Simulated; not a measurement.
The structure in question:

```cif
data_structure
_symmetry_space_group_name_H-M 'P 1'
_symmetry_Int_Tables_number 1
_cell_length_a 4.0042
_cell_length_b 26.2901
_cell_length_c 6.9354
_cell_angle_alpha 90.000
_cell_angle_beta 90.000
_cell_angle_gamma 90.000
_cell_volume 730.09
loop_
_atom_site_label
_atom_site_type_symbol
_atom_site_fract_x
_atom_site_fract_y
_atom_site_fract_z
_atom_site_occupancy
Ge1 Ge 0.00000 0.32840 0.25000 1
Ge2 Ge 0.00000 0.42160 0.25000 1
Ge3 Ge 0.00000 0.57840 0.25000 1
Ge4 Ge 0.00000 0.67160 0.25000 1
Ge5 Ge 0.50000 0.29707 0.08333 1
Ge6 Ge 0.50000 0.45293 0.41667 1
Ge7 Ge 0.50000 0.54707 0.41667 1
Ge8 Ge 0.00000 0.70293 0.58333 1
Ge9 Ge 0.00000 0.82840 0.75000 1
Ge10 Ge 0.00000 0.92160 0.75000 1
Ge11 Ge 0.00000 0.07840 0.75000 1
Ge12 Ge 0.00000 0.17160 0.75000 1
Ge13 Ge 0.50000 0.79707 0.58333 1
Ge14 Ge 0.50000 0.95293 0.91667 1
Ge15 Ge 0.50000 0.04707 0.91667 1
Ge16 Ge 0.00000 0.20293 0.08333 1
Ge17 Ge 0.50000 0.32840 0.75000 1
Ge18 Ge 0.50000 0.42160 0.75000 1
Ge19 Ge 0.50000 0.57840 0.75000 1
Ge20 Ge 0.50000 0.67160 0.75000 1
Ge21 Ge 0.00000 0.29707 0.58333 1
Ge22 Ge 0.00000 0.45293 0.91667 1
Ge23 Ge 0.00000 0.54707 0.91667 1
Ge24 Ge 0.50000 0.70293 0.08333 1
Ge25 Ge 0.50000 0.82840 0.25000 1
Ge26 Ge 0.50000 0.92160 0.25000 1
Ge27 Ge 0.50000 0.07840 0.25000 1
Ge28 Ge 0.50000 0.17160 0.25000 1
Ge29 Ge 0.00000 0.79707 0.08333 1
Ge30 Ge 0.00000 0.95293 0.41667 1
Ge31 Ge 0.00000 0.04707 0.41667 1
Ge32 Ge 0.50000 0.20293 0.58333 1
```

Interpret the file: composition, symmetry and coordination.

The element is germanium. Space group: Fmm2 (No. 42). Lattice: face-centred orthorhombic. The cell holds 32 atoms. Within bonding distance, the neighbour counts come to Ge 3 to 4 (mean 3.8). The contacts within bonding distance build Ge layers parallel to (010).

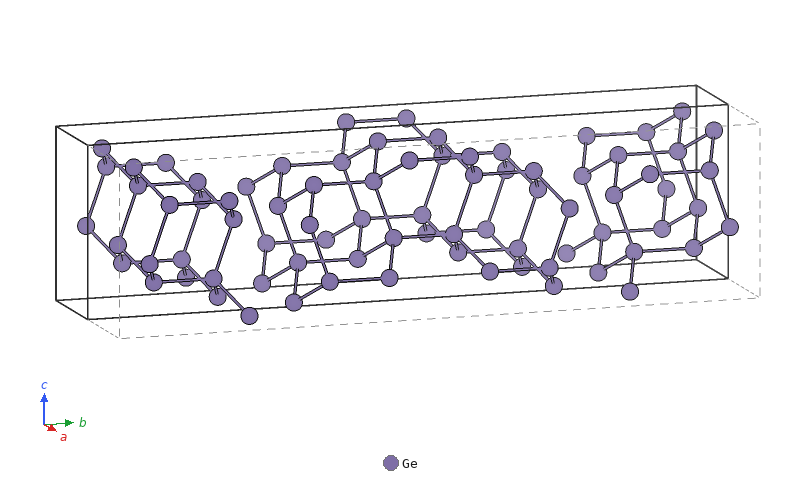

A ball-and-stick rendering, viewed slightly off an axis. Solid lines give the conventional unit cell, repeated here 2×1×1 times. Colours: germanium purple.

The structure comes from a structure listed in the Materials Project. The cell was then strained or its atoms displaced on purpose. An electronic-structure calculation with the program was run on it.

At this level of theory the run's own cell isn't at rest (force components up to 0.6 eV/Å), so its distances can differ from those at equilibrium, the more so the softer the solid.

Cost: the PBEsol single point behind this (8 atoms in its input) took 77 s on 2 threads of Arm Neoverse V1, with a peak memory of 1 GiB. The command was `dft run input.yaml --threads 2 --pin off --max-ram 5120MiB --backend cpu --events-out ev --progress --plain --runs-dir out`. The host was shared, so the time is rough. The program was a development build.
